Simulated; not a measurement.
## Geometry relaxation of WSi$_{6}$ (part 2 of 2)

WSi$_{6}$ (slab, 7 atoms in the cell); DFT PBEsol, scalar-relativistic, plane waves, PAW; cutoff 420 eV, 9×9×1 k-mesh, Gaussian smearing of 0.05 eV, collinear spins. The structure derives from a Materials Project entry. The run did not end well. The input holds or restrains some coordinates. It belongs to a series of runs on one base structure; here: W over the place (3/6, 1/6) of the surface cell, its height relaxed.

Geometry of the input (Å; fractional positions):
```
3.8249  0.0000  0.0000
-1.9124  3.3125  0.0000
0.0000  0.0000  26.1211
Si 0.6667  0.3333  0.3254
Si 0.3333  0.6667  0.3559
Si 0.3333  0.6667  0.4465
Si 0.6667  0.3333  0.4756
Si 0.6667  0.3333  0.5673
Si 0.3333  0.6667  0.5929
W  0.8333  0.8333  0.6756
```

### Output, continued
```
SCF iter   1: F=—  HF=-13977.846121 eV  |F-HF|=—  |Δ(HF+E_count)|=         —  Δρ=1.42e-2 (↑1.42e-2 ↓1.29e-2)  dr2=1.93e-1  dr2_m=5.34e-1  M=1.705 μB ∫|m|=3.193 μB  β_m=1.00  ethr=2.33e-3  p=0.029 e·Å  D=1.57e-2 V/Å  ΔV_dip=-0.41 eV  dr2_dipole=1.73e-2  V_vac-E_F(+/−)=4.43/4.84 eV  ⟨swp⟩=5.1  Hψ=7201  notcnv=0  defer=247
efield: sawtooth ramp at fractional position 0.9805 (handed on by an earlier solve), width 0.0400; the density the first Hamiltonian is built on has a dipole p = 0.029 e·Å; the dipole correction subtracts the counter field D = 1.57e-2 V/Å, which shifts the + side's vacuum level by -0.41 eV against the − side's; the planar-averaged density in the ramp window peaks in size at 1.2e-6 e/Å³
preconditioner: auto → LDOS  [metal: Δε(μ)=0.006 eV  Ē_g=6.612 eV  σ=0.050 eV  W_gap=0.06  n_scr=20 (ndim 8)  ℏωp=11.2 eV  f_vac=0.503  D(μ)=4.11/eV (n_scr^D=12)]
spin=Collinear: LDOS preconditioning applied to the charge; magnetization (m = ρ↑ − ρ↓) channel mixes plain (no charge-response kernel on spin).
SCF iter   2: F=—  HF=-13978.233606 eV  |F-HF|=—  |Δ(HF+E_count)|=         —  Δρ=6.17e-3 (↑6.17e-3 ↓5.00e-3)  dr2=1.53e-1  dr2_m=7.53e-2  M=1.014 μB ∫|m|=2.521 μB  β_m=0.30  ethr=5.08e-4  p=0.033 e·Å  D=1.78e-2 V/Å  ΔV_dip=-0.46 eV  dr2_dipole=1.61e-2  V_vac-E_F(+/−)=4.42/4.89 eV  ⟨swp⟩=3.2  Hψ=5256  notcnv=0  defer=256
Mixer restart at iter 2: flushing history
density mixer auto → msr1: a metal under ldos (density of states about μ 1.34 of a free-electron gas's, 20 screened modes)
SCF iter   3: F=—  HF=-13978.139563 eV  |F-HF|=—  |Δ(HF+E_count)|=   9.40e-2  Δρ=3.95e-3 (↑3.95e-3 ↓3.15e-3)  dr2=7.24e-2  dr2_m=2.95e-2  M=1.068 μB ∫|m|=2.558 μB  β_m=0.56  ethr=4.03e-4  p=0.033 e·Å  D=1.79e-2 V/Å  ΔV_dip=-0.47 eV  dr2_dipole=1.07e-2  V_vac-E_F(+/−)=4.42/4.88 eV  ⟨swp⟩=1.4  Hψ=2352  notcnv=0  defer=256
SCF iter   4: F=—  HF=-13978.075821 eV  |F-HF|=—  |Δ(HF+E_count)|=   6.37e-2  Δρ=5.11e-4 (↑4.99e-4 ↓5.11e-4)  dr2=2.44e-3  dr2_m=4.90e-4  M=1.189 μB ∫|m|=2.638 μB  β_m=0.71  ethr=1.91e-4  p=0.031 e·Å  D=1.69e-2 V/Å  ΔV_dip=-0.44 eV  dr2_dipole=4.83e-4  V_vac-E_F(+/−)=4.44/4.88 eV  ⟨swp⟩=2.6  Hψ=3826  notcnv=0  defer=256
SCF iter   5: F=—  HF=-13978.076954 eV  |F-HF|=—  |Δ(HF+E_count)|=   1.13e-3  Δρ=3.38e-4 (↑3.24e-4 ↓3.38e-4)  dr2=1.78e-4  dr2_m=3.10e-4  M=1.237 μB ∫|m|=2.669 μB  β_m=0.86  ethr=6.43e-6  p=0.030 e·Å  D=1.62e-2 V/Å  ΔV_dip=-0.42 eV  dr2_dipole=1.26e-6  V_vac-E_F(+/−)=4.45/4.88 eV  ⟨swp⟩=2.3  Hψ=3444  notcnv=0  defer=256
SCF iter   6: F=—  HF=-13978.077213 eV  |F-HF|=—  |Δ(HF+E_count)|=   2.59e-4  Δρ=2.55e-4 (↑2.55e-4 ↓2.41e-4)  dr2=5.54e-4  dr2_m=1.73e-4  M=1.287 μB ∫|m|=2.708 μB  β_m=0.86  ethr=4.68e-7  p=0.029 e·Å  D=1.61e-2 V/Å  ΔV_dip=-0.42 eV  dr2_dipole=2.51e-4  V_vac-E_F(+/−)=4.46/4.88 eV  ⟨swp⟩=2.2  Hψ=3871  notcnv=0  defer=256
SCF iter   7: F=—  HF=-13978.077172 eV  |F-HF|=—  |Δ(HF+E_count)|=   4.06e-5  Δρ=1.16e-4 (↑9.52e-5 ↓1.16e-4)  dr2=2.81e-4  dr2_m=3.11e-5  M=1.291 μB ∫|m|=2.711 μB  β_m=0.93  ethr=4.68e-7  p=0.030 e·Å  D=1.62e-2 V/Å  ΔV_dip=-0.42 eV  dr2_dipole=1.55e-4  V_vac-E_F(+/−)=4.45/4.88 eV  ⟨swp⟩=2.4  Hψ=3348  notcnv=0  defer=256
SCF iter   8: F=—  HF=-13978.077533 eV  |F-HF|=—  |Δ(HF+E_count)|=   3.60e-4  Δρ=1.13e-4 (↑1.13e-4 ↓7.00e-5)  dr2=1.76e-4  dr2_m=1.90e-5  M=1.398 μB ∫|m|=2.812 μB  β_m=0.96  ethr=4.68e-7  p=0.031 e·Å  D=1.68e-2 V/Å  ΔV_dip=-0.44 eV  dr2_dipole=8.45e-5  V_vac-E_F(+/−)=4.44/4.88 eV  ⟨swp⟩=2.5  Hψ=3976  notcnv=0  defer=256
iter 9 did not close the SCF: its close was put off for a magnetic moment that had not settled (scf_convergence_deferred on its scf_iter line)
SCF iter   9: F=-13978.077572 eV  HF=-13978.077623 eV  |F-HF|=5.10e-5  |Δ(HF+E_count)|=   9.09e-5  Δρ=5.50e-5 (↑5.50e-5 ↓5.44e-5)  dr2=4.91e-5  dr2_m=6.81e-6  M=1.436 μB ∫|m|=2.851 μB  β_m=0.98  ethr=2.63e-7  p=0.031 e·Å  D=1.69e-2 V/Å  ΔV_dip=-0.44 eV  dr2_dipole=2.24e-5  V_vac-E_F(+/−)=4.44/4.88 eV  ⟨swp⟩=21.4  Hψ=25996  notcnv=0
iter 10 did not close the SCF: its close was put off for a magnetic moment that had not settled (scf_convergence_deferred on its scf_iter line)
SCF iter  10: F=-13978.077670 eV  HF=-13978.077672 eV  |F-HF|=1.40e-6  |Δ(HF+E_count)|=   4.82e-5  Δρ=3.28e-5 (↑2.81e-5 ↓3.28e-5)  dr2=5.79e-6  dr2_m=2.11e-6  M=1.457 μB ∫|m|=2.874 μB  β_m=0.91  ethr=1.29e-7  p=0.031 e·Å  D=1.69e-2 V/Å  ΔV_dip=-0.44 eV  dr2_dipole=3.83e-7  V_vac-E_F(+/−)=4.44/4.88 eV  ⟨swp⟩=14.4  Hψ=22406  notcnv=0
SCF iter  11: F=-13978.077671 eV  HF=-13978.077690 eV  |F-HF|=1.92e-5  |Δ(HF+E_count)|=   1.84e-5  Δρ=2.16e-5 (↑1.76e-5 ↓2.16e-5)  dr2=1.42e-5  dr2_m=8.36e-7  M=1.493 μB ∫|m|=2.913 μB  ethr=1.52e-8  p=0.031 e·Å  D=1.69e-2 V/Å  ΔV_dip=-0.44 eV  dr2_dipole=6.90e-6  V_vac-E_F(+/−)=4.44/4.88 eV  ⟨swp⟩=13.4  Hψ=22931  notcnv=0
SCF 3 converged in 11 iterations: F = -13978.077671 eV  dr2 = 1.42e-5
relax step   3: F+E_penalty+E_count = -13978.07767091 eV  Δ(F+E_penalty+E_count) = -2.806e-1 eV  max|allowed force component| = 1.579e0 eV/Å  Δτ_max = 0.1950 Å  (11 SCF iters, dr2 threshold 1.00e-4 eV, accepted)
iter 1 solved again at ethr=6.84e-4 eV; its pass at ethr=3.10e-3 eV (dr2=2.60e-1 eV) is discarded
SCF iter   1: F=—  HF=-13978.264106 eV  |F-HF|=—  |Δ(HF+E_count)|=         —  Δρ=1.55e-2 (↑1.55e-2 ↓1.44e-2)  dr2=2.78e-1  dr2_m=6.42e-1  M=0.417 μB ∫|m|=1.967 μB  β_m=0.42  ethr=6.84e-4  p=0.031 e·Å  D=1.69e-2 V/Å  ΔV_dip=-0.44 eV  dr2_dipole=8.50e-3  V_vac-E_F(+/−)=4.45/4.89 eV  ⟨swp⟩=1.5  Hψ=10146  notcnv=0  defer=234
efield: sawtooth ramp at fractional position 0.9805 (handed on by an earlier solve), width 0.0400; the density the first Hamiltonian is built on has a dipole p = 0.031 e·Å; the dipole correction subtracts the counter field D = 1.69e-2 V/Å, which shifts the + side's vacuum level by -0.44 eV against the − side's; the planar-averaged density in the ramp window peaks in size at 1.0e-6 e/Å³
eigensolver tolerance schedule calibrated: the retry pair's looser diagonalisation under-reported the residual by θ = 0.07 (0.10/decade); ethr = c·dr2/N_el runs at the constant in force after the calibration composes with the one it found (an armed cap, an earlier calibration), c = 9.7e-2
preconditioner: auto → LDOS  [metal: Δε(μ)=0.011 eV  Ē_g=6.688 eV  σ=0.050 eV  W_gap=0.12  n_scr=20 (ndim 8)  ℏωp=11.2 eV  f_vac=0.511  D(μ)=3.90/eV (n_scr^D=12)]
spin=Collinear: LDOS preconditioning applied to the charge; magnetization (m = ρ↑ − ρ↓) channel mixes plain (no charge-response kernel on spin).
SCF iter   2: F=—  HF=-13978.403654 eV  |F-HF|=—  |Δ(HF+E_count)|=   1.40e-1  Δρ=1.01e-2 (↑1.01e-2 ↓9.25e-3)  dr2=1.02e-1  dr2_m=2.69e-1  M=0.266 μB ∫|m|=1.816 μB  β_m=0.57  ethr=6.84e-4  p=0.033 e·Å  D=1.82e-2 V/Å  ΔV_dip=-0.47 eV  dr2_dipole=1.24e-2  V_vac-E_F(+/−)=4.43/4.90 eV  ⟨swp⟩=2.5  Hψ=3271  notcnv=0  defer=257
density mixer auto → msr1: a metal under ldos (density of states about μ 1.28 of a free-electron gas's, 20 screened modes)
SCF iter   3: F=—  HF=-13978.436877 eV  |F-HF|=—  |Δ(HF+E_count)|=   3.32e-2  Δρ=9.18e-4 (↑9.18e-4 ↓6.41e-4)  dr2=3.09e-3  dr2_m=1.27e-3  M=0.104 μB ∫|m|=1.583 μB  β_m=0.62  ethr=2.62e-4  p=0.029 e·Å  D=1.57e-2 V/Å  ΔV_dip=-0.41 eV  dr2_dipole=1.71e-5  V_vac-E_F(+/−)=4.45/4.86 eV  ⟨swp⟩=3.0  Hψ=4607  notcnv=0  defer=267
SCF iter   4: F=—  HF=-13978.432721 eV  |F-HF|=—  |Δ(HF+E_count)|=   4.16e-3  Δρ=3.15e-4 (↑3.15e-4 ↓3.14e-4)  dr2=5.46e-4  dr2_m=2.03e-4  M=0.109 μB ∫|m|=1.576 μB  β_m=0.74  ethr=7.91e-6  p=0.027 e·Å  D=1.49e-2 V/Å  ΔV_dip=-0.39 eV  dr2_dipole=1.23e-7  V_vac-E_F(+/−)=4.46/4.85 eV  ⟨swp⟩=2.5  Hψ=4641  notcnv=0  defer=263
SCF iter   5: F=—  HF=-13978.432930 eV  |F-HF|=—  |Δ(HF+E_count)|=   2.09e-4  Δρ=9.74e-5 (↑9.74e-5 ↓7.60e-5)  dr2=9.56e-5  dr2_m=1.38e-5  M=0.115 μB ∫|m|=1.576 μB  β_m=0.81  ethr=1.40e-6  p=0.026 e·Å  D=1.41e-2 V/Å  ΔV_dip=-0.37 eV  dr2_dipole=1.64e-5  V_vac-E_F(+/−)=4.49/4.85 eV  ⟨swp⟩=2.1  Hψ=3352  notcnv=0  defer=263
iter 6 did not close the SCF: its close was put off for a magnetic moment that had not settled (scf_convergence_deferred on its scf_iter line)
SCF iter   6: F=-13978.432908 eV  HF=-13978.433003 eV  |F-HF|=9.54e-5  |Δ(HF+E_count)|=   7.33e-5  Δρ=5.11e-5 (↑5.11e-5 ↓2.92e-5)  dr2=7.44e-5  dr2_m=3.21e-6  M=0.114 μB ∫|m|=1.571 μB  β_m=0.90  ethr=2.45e-7  p=0.025 e·Å  D=1.39e-2 V/Å  ΔV_dip=-0.36 eV  dr2_dipole=3.70e-5  V_vac-E_F(+/−)=4.49/4.85 eV  ⟨swp⟩=21.3  Hψ=25375  notcnv=0
iter 7 did not close the SCF: its close was put off for a magnetic moment that had not settled (scf_convergence_deferred on its scf_iter line)
SCF iter   7: F=-13978.433013 eV  HF=-13978.433018 eV  |F-HF|=4.56e-6  |Δ(HF+E_count)|=   1.46e-5  Δρ=1.86e-5 (↑1.86e-5 ↓1.48e-5)  dr2=4.69e-6  dr2_m=6.13e-7  M=0.112 μB ∫|m|=1.567 μB  β_m=0.95  ethr=1.90e-7  p=0.025 e·Å  D=1.39e-2 V/Å  ΔV_dip=-0.36 eV  dr2_dipole=1.96e-6  V_vac-E_F(+/−)=4.49/4.86 eV  ⟨swp⟩=13.8  Hψ=21206  notcnv=0
```

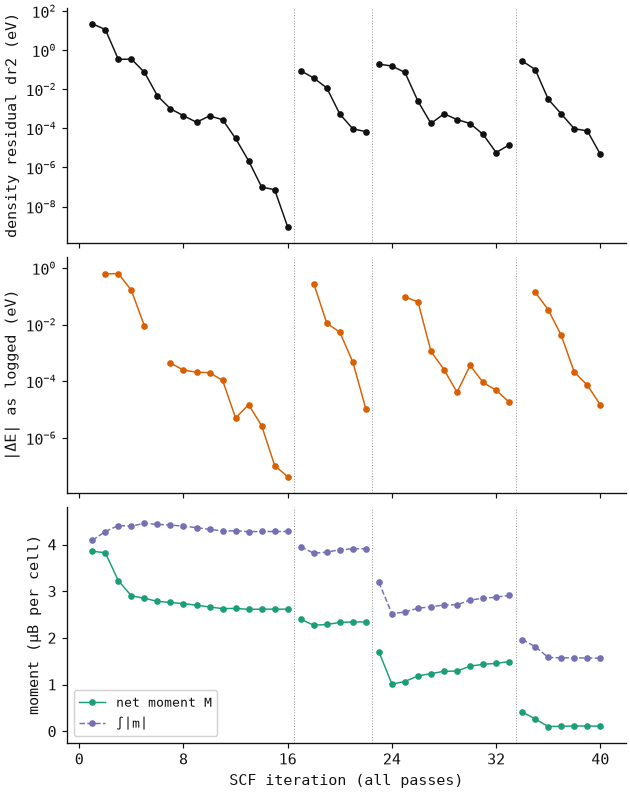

Fig. 1: Convergence of the self-consistent field: density residual dr2, size of the energy change and magnetic moment against the SCF iteration. Dotted lines part the SCF passes that the log prints in full. The net moment goes from 3.9 to 0.1 μB per cell.

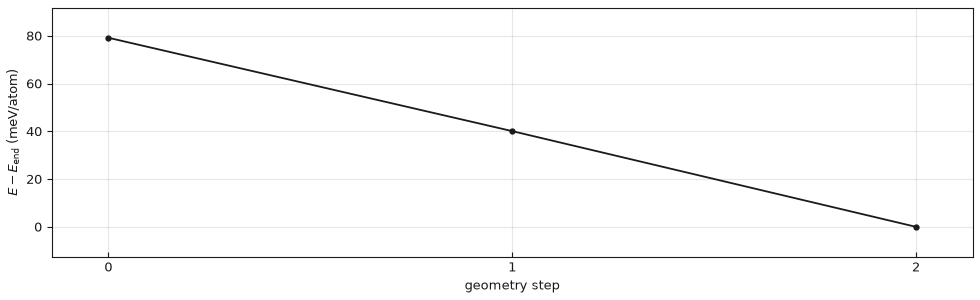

Fig. 2: Progress of the restrained relaxation, step by step (the first geometry is step 0 here and step 1 in the log).

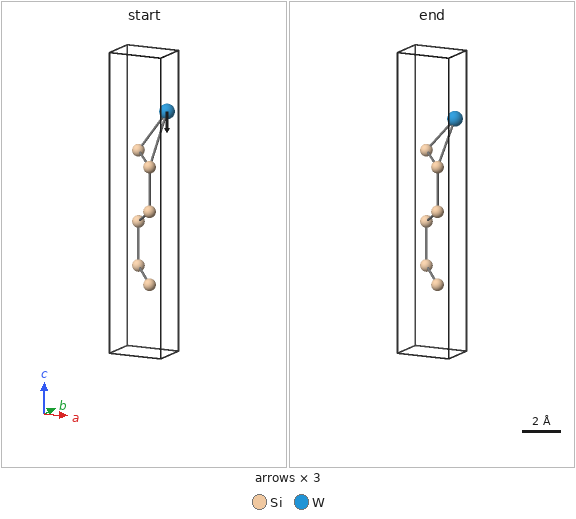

Fig. 3: Before (left) and after (right) the restrained relaxation, at one scale (ball-and-stick view of the cell of the calculation, with the vacuum cut short, seen slightly off an axis). The black arrows give the displacements, magnified 3 times. The run was cut off at its time limit before the relaxation converged, so the last structure is only a point on the way. W7 moves most: 0.39 Å. Si stays in place. The cell doesn't change. Among the contacts that change: Si5–W7 3.295 → 2.967 Å, Si6–W7 2.740 → 2.445 Å. Among the angles that change: Si6–W7–Si6 80.6° → 91.0°, W7–Si6–W7 80.6° → 91.0°, Si5–W7–Si6 81.9° → 90.9°. The energy falls by 79.2 meV per atom in 2 geometry steps. The largest force component goes from 1.5 to 1.6 eV/Å. (Atoms are counted from 1 in the order of the input.)

### Trajectory as extended XYZ (Å, eV, eV/Å), 3 frames, from step=1 to step=3
```
7
Lattice="3.8249 0.0000 0.0000 -1.9124 3.3125 0.0000 0.0000 0.0000 26.1211" Properties=species:S:1:pos:R:3:forces:R:3 step=1 energy=-13977.52344
Si    1.9124    1.1041    8.5000   -0.0070   0.0127   0.4128
Si    0.0000    2.2083    9.2968   -0.0044  -0.0148  -0.6035
Si    0.0000    2.2083   11.6622    0.0093  -0.0012   0.0062
Si    1.9124    1.1041   12.4243    0.0196   0.0752   0.0104
Si    1.9124    1.1041   14.8176    0.0547  -0.0287  -0.3293
Si    0.0000    2.2083   15.4882    0.0845   0.2307   1.9936
W     1.5937    2.7604   17.6482   -0.1566  -0.2740  -1.4902
7
Lattice="3.8249 0.0000 0.0000 -1.9124 3.3125 0.0000 0.0000 0.0000 26.1211" Properties=species:S:1:pos:R:3:forces:R:3 step=2 energy=-13977.79709
Si    1.9124    1.1041    8.5000   -0.0152   0.0142   0.4000
Si    0.0000    2.2083    9.2968    0.0024  -0.0205  -0.5554
Si    0.0000    2.2083   11.6622    0.0076   0.0084  -0.0315
Si    1.9124    1.1041   12.4243    0.0198   0.0925   0.0287
Si    1.9124    1.1041   14.8176    0.1562  -0.0285  -0.2761
Si    0.0000    2.2083   15.4882   -0.2283   0.1412   1.7734
W     1.5937    2.7604   17.4532    0.0574  -0.2075  -1.3406
7
Lattice="3.8249 0.0000 0.0000 -1.9124 3.3125 0.0000 0.0000 0.0000 26.1211" Properties=species:S:1:pos:R:3:forces:R:3 step=3 energy=-13978.07767
Si    1.9124    1.1041    8.5000   -0.0234  -0.0060   0.4326
Si    0.0000    2.2083    9.2968    0.0071   0.0019  -0.5751
Si    0.0000    2.2083   11.6622    0.0097   0.0154   0.0060
Si    1.9124    1.1041   12.4243    0.0164   0.1458   0.0567
Si    1.9124    1.1041   14.8176    0.2793  -0.0748   0.0954
Si    0.0000    2.2083   15.4882   -0.8196   0.0405   1.5638
W     1.5937    2.7604   17.2582    0.5306  -0.1227  -1.5794
```

### What the run reported

```tsv
quantity	value
outcome	stopped at the time limit
wall time	7.8 min
peak memory	1 GiB
```

### Diagnosis

The run was cut off by its time limit, so the output is incomplete.

Hardware used: one thread of Arm Neoverse V2. The host was shared, and the program was a development build.
